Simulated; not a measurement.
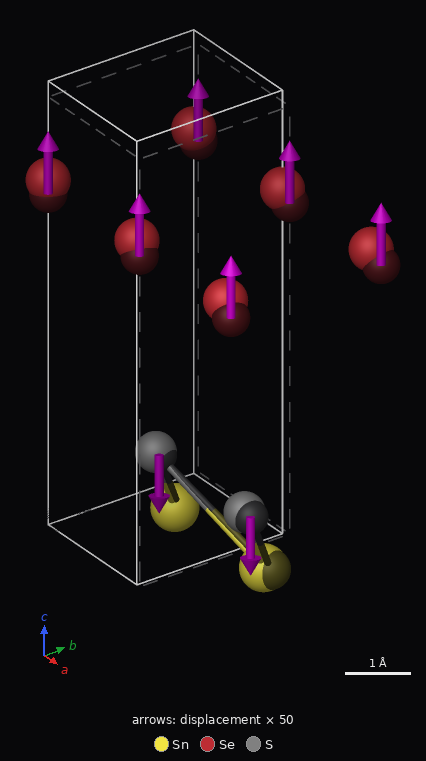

A crystal of SnSeS (set up in P3m1), drawn pale, and a changed version of it, drawn solid. The purple arrows show how the atoms are displaced (without the part that the change of the cell carries along), magnified 50 times. Style: ball-and-stick. Shown: the cell of the calculation, repeated 2 × 1 × 1 with one cell outlined, slightly off an axis.

Computed with DFT PBE, scalar-relativistic, plane waves, PAW. (plane-wave cutoff 420 eV; k-point mesh 9 × 9 × 4; occupations gaussian; smearing width 0.02 eV; no spin polarisation)

Question: Describe the change and its computed effect.

Answer: Biaxial strain in the a–b plane, −3.0 %, is applied. The c axis and the atoms are relaxed. Energy change: +19.5 meV per atom. The pressure goes from 0.0 to 2.5 GPa. The principal stresses (compression positive) are 0.0 GPa along c and 3.8 GPa across it. The gap on the k-mesh goes from 0.98 to 0.76 eV. The drawn cell changes as follows: a = b 3.788 → 3.675 Å (−3.0 %), c 6.910 → 7.165 Å (+3.7 %); the volume changes by −2.4 %. The largest move relative to the cell is that of the Se atom, 0.020 Å along +c. Largest moves by element: Se 0.020 Å, S 0.019 Å, Sn 0.001 Å. Near-neighbour distances before and after: S–Sn 2.630 → 2.597 Å, Se–Sn 2.716 → 2.687 Å. The space group stays P3m1 (No. 156).

Wall-clock times with 3 atoms in the input, where recorded: PBE single point, 6.3 s; PBE cell relaxation, 45 s. They ran on one thread (processor not recorded). Each time covers all that its run computed. The program was a development build.
